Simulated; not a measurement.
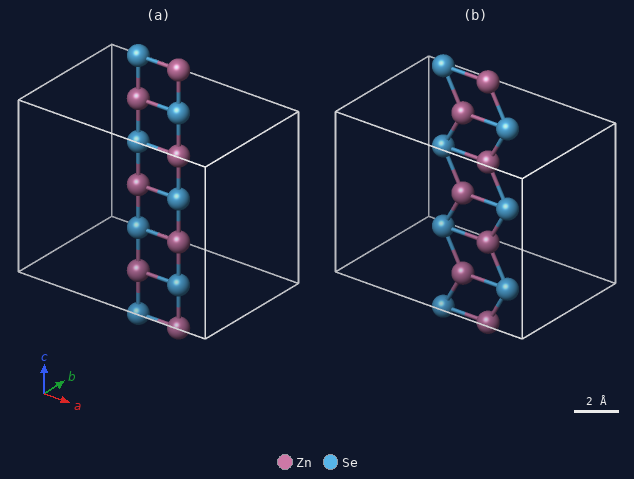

The structure of a wire of composition ZnSe before (left) and after (right) a relaxation, at one scale.

A ball-and-stick model of the 2 repeat of the cell, with the vacuum cut short, seen from a free direction.

Case: ladder chain of atoms.

All numbers below come from an electronic-structure code, DFT PBE, scalar-relativistic, plane waves, PAW.

Input file:
```yaml
crystal:
  lattice:
    - [11.3, 0.0, 0.0]
    - [0.0, 9.3, 0.0]
    - [0.0, 0.0, 4.4675273633]
  atoms:
    - { symbol: Zn, position: [0.396218944, 0.5, 0.0], spin: 0.5 }
    - { symbol: Se, position: [0.396218944, 0.5, 0.5], spin: 0.5 }
    - { symbol: Se, position: [0.603781056, 0.5, 0.0], spin: 0.5 }
    - { symbol: Zn, position: [0.603781056, 0.5, 0.5], spin: 0.5 }
basis:
  ecutwfc: 420
kpoints:
  mp_grid: { grid: [1, 1, 15] }
hamiltonian:
  xc: pbe
scf:
  occupations: { method: gaussian, width: 0.05 }
output:
  forces: true
  stress: true
  eigenvalues: true
  populations: true
  write_density: true
  write_potential: true
  elf: true
  volumetric_format: npy
magnetization:
  spin_polarized: true
relax:
  adjacent_minimum: "off"
  f_tol: 0.01
  max_steps: 45
  cell: { fix: [a, b, alpha, beta, gamma], stress_tol: 0.03 }
```

Run as
```bash
dft run input.yaml --threads 2 --pin off --max-ram 5120MiB --backend cpu --events-out ev --progress --plain --runs-dir out
```

**Summarise the run.**

The largest moves relative to the structure's centre, 0.70 Å, are those of Se2 and Se3. By element the largest moves are Se 0.70 Å, Zn 0.44 Å. Along the periodic axis the drawn cell goes c 8.935 → 8.329 Å (−6.8 %). Near-neighbour distances that change, for instance: Se2–Se3 3.239 → 4.287 Å, Se2–Zn4 2.345 → 2.608 Å, Se3–Zn4 2.234 → 2.374 Å. Bond angles that change, for instance: Se2–Zn1–Se2 180.0° → 122.6°, Zn1–Se2–Zn1 180.0° → 122.6°, Se2–Zn1–Se3 90.0° → 118.7°. The energy falls by 1.459 eV per cell of the calculation in 9 accepted moves (11 points after the start). Largest force component: 1.8 eV/Å at the start, 0.0012 eV/Å at the end. The line search rejected the trial step at point 7 of the run, counted from 0. The SCF was repeated once at an unchanged geometry on a basis and grid sized afresh for the cell, which shifted the energy by 2.0 meV per cell of the calculation at most. The program noted that the starting moments weren't kept.

The PBE cell relaxation behind this (4 atoms in its input) took 3.1 min of wall time on 2 threads of Arm Neoverse V1, with a peak memory of 0.81 GiB. The host was shared, so the time is rough. The program was a development build.
